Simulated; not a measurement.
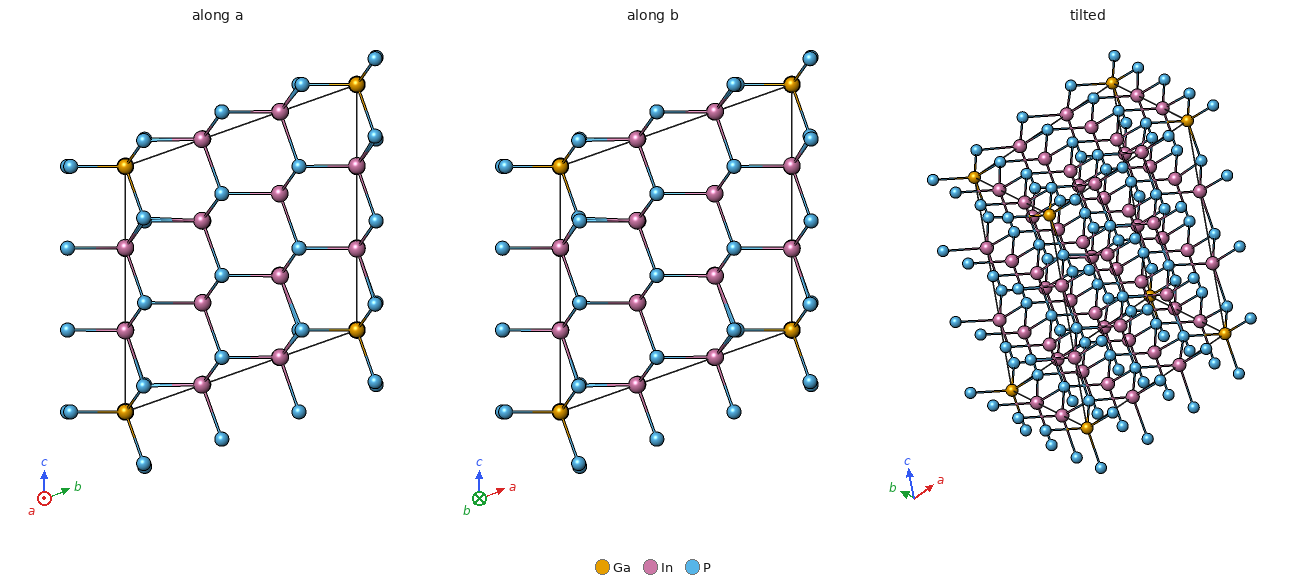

Structure drawing (ball-and-stick), viewed along the a axis, along the b axis and slightly off an axis. Lines trace the edges of the simulation cell. Some neighbours outside the box are added.

The composition is In₂₆GaP₂₇.

Q: What is the coordination of In?

A: Each In has four P in a tetrahedral arrangement.

Q: What lies around Ga?

A: Four P in a tetrahedral arrangement.

Q: What kind of network do the bonds form?

A: The bonds build a three-dimensional framework.

The initial geometry was a structure as deposited in the Crystallography Open Database, repeated into a supercell with a point defect put in. The atoms were relaxed in a fixed cell with the program, DFT, PBE, plane-wave PAW, scalar-relativistic, frozen cores.

The run behind this (54 atoms in its input) took 4.6 min of wall time on 4 threads of Intel Xeon Platinum 8259CL (Skylake/Cascade Lake), with a peak memory of 6.5 GiB. The host was shared with other jobs. The program was a development build.
